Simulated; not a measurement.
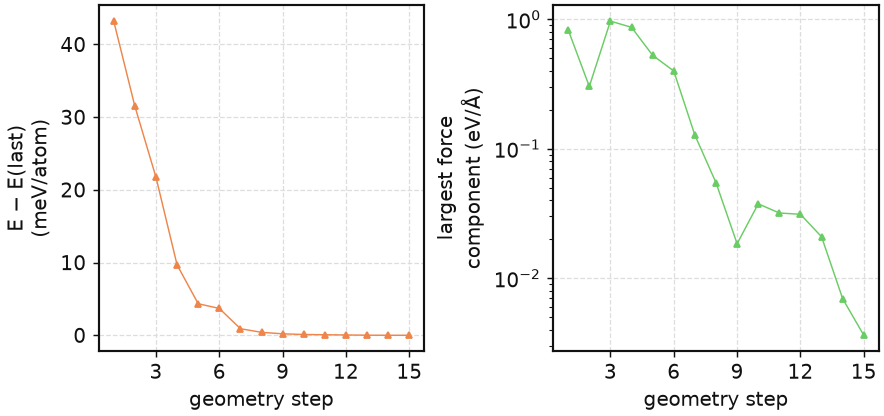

History of a geometry optimisation. SnS2 (slab, 12 atoms in the cell); DFT PBEsol, scalar-relativistic, plane waves, PAW; cutoff 420 eV, 7×5×1 k-mesh, Gaussian smearing of 0.05 eV. Only the atoms move.

The optimisation met its thresholds at geometry 15, counting the start as the first. The energy fell by about 43 meV/atom from the first step to the last. The largest force component goes from about 0.83 eV/Å at the start to 4 × 10⁻³ eV/Å at the end.

Time and hardware: the PBEsol relaxation behind this (12 atoms in its input) needed 14 min of wall time on one thread (processor not recorded). The program was a development build.
